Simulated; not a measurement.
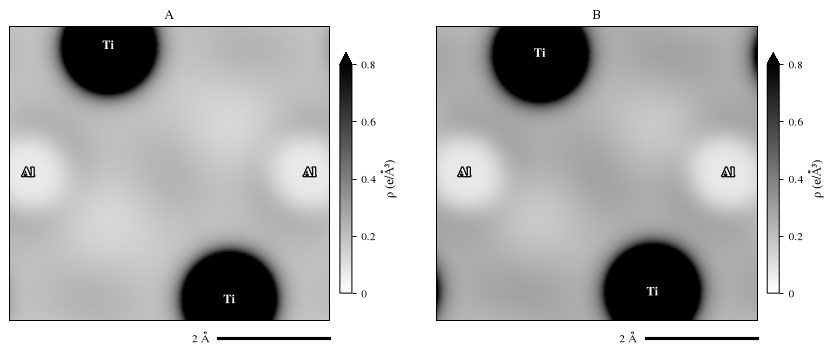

TiAl$_{3}$. The valence charge density (pseudo) of two cells that differ in size, on the (11̄0) plane of each (indices in the axes of the calculation cell), at one length scale and on one colour scale: A has 15.6 Å³ an atom and B 12.9.

Level of theory: Kohn-Sham DFT of a periodic cell, PBEsol, built-in PAW.

Core electrons are frozen (PAW), and the valence fields are smoothed inside the atomic spheres.

What changes from the larger cell to the smaller?

Answer. From the larger cell to the smaller, Ti–Al goes from 2.70 to 2.54 Å, and the density at its midpoint from 0.23 to 0.29 e/Å³; the pressure goes from −0.5 to 30 GPa.

Time and hardware: of two timed runs behind this, the shorter took 4.6 s of wall time and the longer 20 s, on 1 to 2 threads of Arm Neoverse V2 or Intel Xeon at 2.3 GHz. Shared hosts; development build.
